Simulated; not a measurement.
A series of calculations on TiSi

### Relaxation

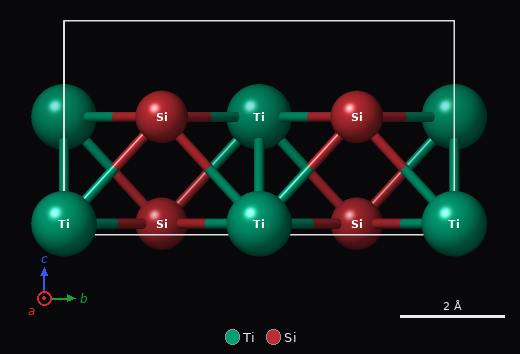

Starting structure of a crystal of TiSi (set up in Cmmm). A ball-and-stick model of the cell of the calculation, seen along the a axis.

Case: relaxed at 2 GPa.

Theory: DFT r2SCAN, scalar-relativistic, plane waves, PAW.

Input
```yaml
crystal:
  lattice:
    - [3.6035338759, 0.0, 0.0]
    - [0.0, 7.5672508849, 0.0]
    - [0.0, 0.0, 4.1414612587]
  atoms:
    - { symbol: Ti, position: [0.0, 0.5, 0.0507583609] }
    - { symbol: Ti, position: [0.5, 0.5, 0.5507531654] }
    - { symbol: Ti, position: [0.5, 0.0, 0.550749358] }
    - { symbol: Ti, position: [0.0, 0.0, 0.0507548577] }
    - { symbol: Si, position: [0.0, 0.7500018709, 0.5507458242] }
    - { symbol: Si, position: [0.0, 0.2499981291, 0.5507458242] }
    - { symbol: Si, position: [0.5, 0.2500038708, 0.0507463049] }
    - { symbol: Si, position: [0.5, 0.7499961292, 0.0507463049] }
basis:
  ecutwfc: 500
kpoints:
  mp_grid: { grid: [10, 6, 10] }
hamiltonian:
  xc: r2scan
scf:
  occupations: { method: gaussian, width: 0.1 }
output:
  forces: true
  stress: true
  eigenvalues: true
relax:
  adjacent_minimum: "off"
  f_tol: 0.008
  max_steps: 50
  cell: { stress_tol: 0.08, p_target: 2.0 }
```

Run as
```bash
dft run input.yaml --threads 2 --pin off --max-ram 5120MiB --backend cpu --events-out ev --progress --plain --runs-dir out
```

### What does the optimiser find from here?

No atom moves by more than 0.005 Å relative to the cell. The volume changes by +0.4 %, with a 3.604 → 3.624 Å (+0.6 %), b 7.567 → 7.598 Å (+0.4 %), c 4.141 → 4.117 Å (−0.6 %). Among the contacts that change: Ti1–Si7 2.613 → 2.625 Å. The space group stays Cmmm (No. 65). After 4 accepted moves (5 points after the start) the energy has fallen by 8.3 meV per cell of the calculation. With the target pressure of 2 GPa, the enthalpy E + pV changes by −3.0 meV per cell of the calculation. All forces vanish by symmetry, so only the cell relaxes. The pressure goes from 2.85 to 2.01 GPa. At 1 point the geometry stayed and the basis and grid were re-selected for the new cell (energy shift of 0.1 meV per cell of the calculation at most each time).

History of the run:

```tsv
step	E − E(0), meV/atom	pressure, GPa	volume, Å³/atom	note
0	0.00	2.85	14.117	
1	-1.34	1.81	14.204	
2	-1.22	1.92	14.190	
3	-0.98	2.06	14.166	
4	-1.02	2.01	14.170	
5	-1.04	2.01	14.170	same geometry, new basis
```

### Relaxation

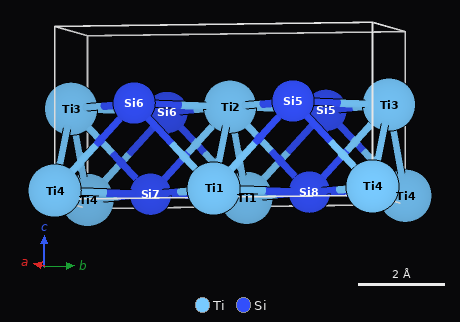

Starting structure of solid TiSi (set up in Cmmm). The picture is a ball-and-stick view of the cell of the calculation, seen from a free direction.

These are results of an electronic-structure code, DFT r2SCAN, scalar-relativistic, plane waves, PAW, not measurements.

The input:
```yaml
crystal:
  lattice:
    - [3.6939556262, 0.0, 0.0]
    - [0.0, 7.6332230837, 0.0]
    - [0.0, 0.0, 4.0688425656]
  atoms:
    - { symbol: Ti, position: [0.0, 0.5, 0.0506401621] }
    - { symbol: Ti, position: [0.5, 0.5, 0.5506612327] }
    - { symbol: Ti, position: [0.5, 0.0, 0.5506942352] }
    - { symbol: Ti, position: [0.0, 0.0, 0.050794394] }
    - { symbol: Si, position: [0.0, 0.7499987714, 0.5507746641] }
    - { symbol: Si, position: [0.0, 0.2500012286, 0.5507746641] }
    - { symbol: Si, position: [0.5, 0.2499885373, 0.050830324] }
    - { symbol: Si, position: [0.5, 0.7500114627, 0.050830324] }
basis:
  ecutwfc: 500
kpoints:
  mp_grid: { grid: [10, 6, 10] }
hamiltonian:
  xc: r2scan
scf:
  occupations: { method: gaussian, width: 0.1 }
output:
  forces: true
  stress: true
  eigenvalues: true
relax:
  adjacent_minimum: "off"
  f_tol: 0.005
  max_steps: 80
  cell: { stress_tol: 0.05 }
```

Command:
```bash
dft run input.yaml --threads 2 --pin off --max-ram 5120MiB --backend cpu --events-out ev --progress --plain --runs-dir out
```

Where does the relaxation end?

Answer. No atom moves by more than 0.005 Å relative to the cell. Cell: a 3.694 → 3.626 Å (−1.8 %), b 7.633 → 7.615 Å (−0.2 %), c 4.069 → 4.168 Å (+2.4 %). Volume +0.3 %. Among the contacts that change: Ti1–Si5 2.790 → 2.823 Å, Ti1–Si7 2.656 → 2.629 Å, Ti1–Ti2 2.748 → 2.762 Å. The space group stays Cmmm (No. 65). After 4 accepted moves (6 points after the start) the energy has fallen by 1.4 meV per atom. The largest force component goes from 0.0044 to 0.00039 eV/Å. The pressure goes from −0.14 to 0.02 GPa. The line search rejected the trial step at point 3 of the run, counted from 0. At 1 point the geometry stayed and the basis and grid were re-selected for the new cell (energy shift of less than 0.05 meV per atom at most each time). Cost: 7.6 min on 2 threads of Oxide Virtual Turin-like Processor (Zen 5), on a shared host, peak memory 1.1 GiB.

History of the run:

```
step  E − E(0), meV/atom  largest force component, eV/Å  pressure, GPa  volume, Å³/atom                      note
   0                0.00                         0.0044          -0.14           14.341                          
   1               -0.51                         0.0021           0.00           14.334                          
   2               -1.18                         0.0122           0.76           14.307                          
   3               -0.21                         0.0418          -1.31           14.541                  rejected
   4               -1.34                         0.0057          -0.10           14.393                          
   5               -1.35                         0.0004           0.02           14.388                          
   6               -1.38                         0.0004           0.02           14.388  same geometry, new basis
```

The end point in the same view:

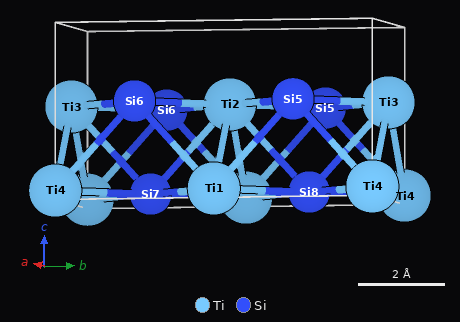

### Series

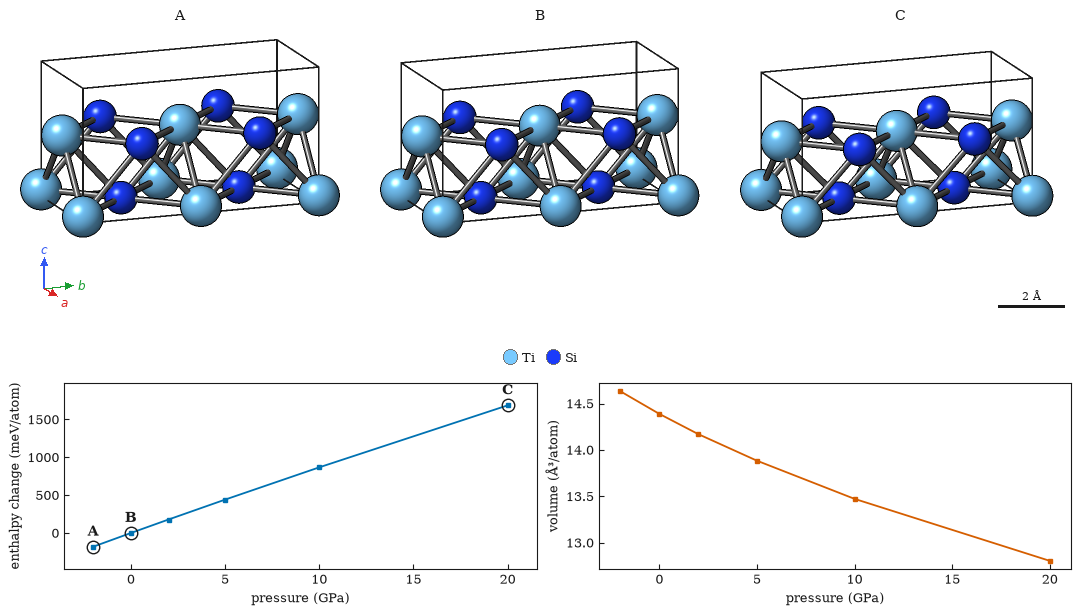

Members of a series of calculations on a crystal of TiSi (set up in Cmmm), marked on the first curve. A ball-and-stick model of the cell of the calculation, seen slightly off an axis.

Method: DFT r2SCAN, scalar-relativistic, plane waves, PAW. (plane-wave cutoff 500 eV; k-point mesh 10 × 6 × 10; occupations gaussian; smearing width 0.1 eV; no spin polarisation)

How does the crystal respond to pressure?

Answer. The structure is relaxed at several pressures. A (pressure −2.0 GPa): enthalpy change −181 meV/atom, volume 14.63 Å³ per atom. B (pressure 0.0 GPa): enthalpy change 0.0 meV/atom, volume 14.39 Å³ per atom. C (pressure 20.0 GPa): enthalpy change 1686 meV/atom, volume 12.80 Å³ per atom. The rest compares A with C. Cell: a 3.634 → 3.552 Å (−2.2 %), b 7.631 → 7.449 Å (−2.4 %), c 4.222 → 3.871 Å (−8.3 %). Volume −12.5 %. Near-neighbour distances before and after: Si–Ti 2.845 → 2.686 Å, Ti–Ti 2.785 → 2.627 Å, Si–Ti 2.634 → 2.573 Å.
